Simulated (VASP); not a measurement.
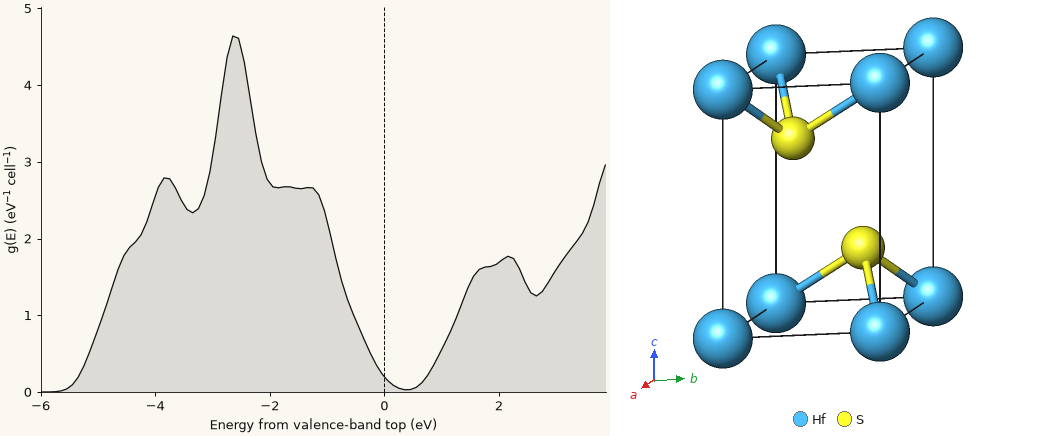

Density of states, beside the structure. Energies are counted from the top of the valence band. The DOS curve is built from the levels of the k mesh with Gaussians 0.55 eV wide, which also blur the band edges; ripples of that width can come from the mesh.

System: CdI2-type HfS$_{2}$, space group P-3m1 (No. 164), 3 atoms in the cell.

```
Hf S
1.0
     3.59936    0.00000    0.00000
    -1.79968    3.11714    0.00000
     0.00000    0.00000    5.76533
Hf S
1 2
Direct
  0.00000 0.00000 0.00000
  0.66667 0.33333 0.74789
  0.33333 0.66667 0.25211
```

VASP 6.6.1; PBE, VASP PAW PBE potentials, release 64 (Hf_pv, S), no spin polarisation, no spin-orbit coupling, 9×9×5 k mesh, 520 eV cutoff, Gaussian smearing of 0.03 eV.

**Metal or insulator, going by the density of states?**

There is a gap; over the k points computed it is 0.87 eV (indirect; the smallest direct gap on the k mesh is 1.86 eV).

**Where is the tallest peak of the filled states in the window?**

Within the window shown, the tallest peak of the filled states lies 2.6 eV under the valence-band top, at about 4.6 states per eV and cell.

Spin-orbit coupling is left out, which matters for Hf. LDA, GGA and most meta-GGA functionals understate gaps. The cell was derived from a database entry in an earlier step, so it needn't be the measured one.

The PBE band structure behind this (3 atoms in its input) took 2.1 min of wall time on 2 MPI ranks of AMD EPYC 7R13 (Zen 3). Command: `mpirun -np 2 vasp_std > vasp.out`. The host was shared with other jobs, which can slow a run.
